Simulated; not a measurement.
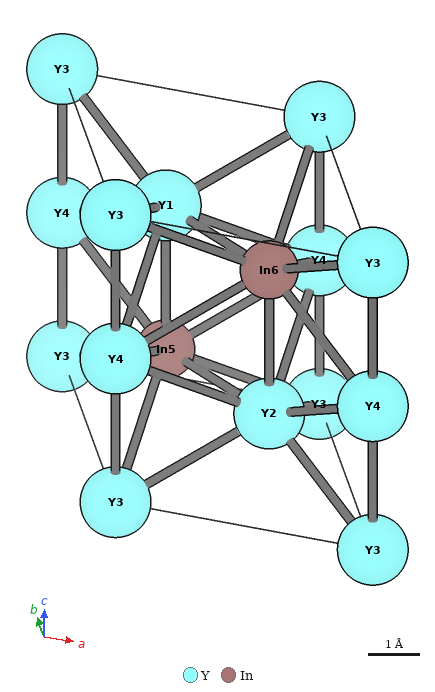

This is a symmetric starting cell of Y2In. A ball-and-stick model of the cell of the calculation, seen from a free direction.

These are results of DFT r2SCAN, scalar-relativistic, plane waves, PAW, not measurements. (plane-wave cutoff 500 eV; k-point mesh 9 × 9 × 6; occupations gaussian; smearing width 0.1 eV; no spin polarisation)

Change: All lengths are scaled by −0.7 % (volume −2.1 %), the atoms keeping their fractional coordinates. No relaxation follows. The starting cell wasn't computed here and needn't be at equilibrium, so the pressure needn't be due to the change alone.

### What does the calculation give for the changed structure?

The pressure is 1.7 GPa (not all of it need come from the change, since the unchanged cell can be under pressure at this level too). The principal stresses (compression positive) are 1.2 GPa along c and 1.9 GPa across it. All forces vanish by symmetry. Some distances before and after: Y–Y 3.535 → 3.510 Å, In–Y 3.535 → 3.510 Å, In–Y 3.395 → 3.371 Å, Y–Y 3.395 → 3.371 Å. The space group stays P6_3/mmc (No. 194).

The r2SCAN single point behind this (6 atoms in its input) took 91 s on one thread (processor not recorded). The program was a development build.
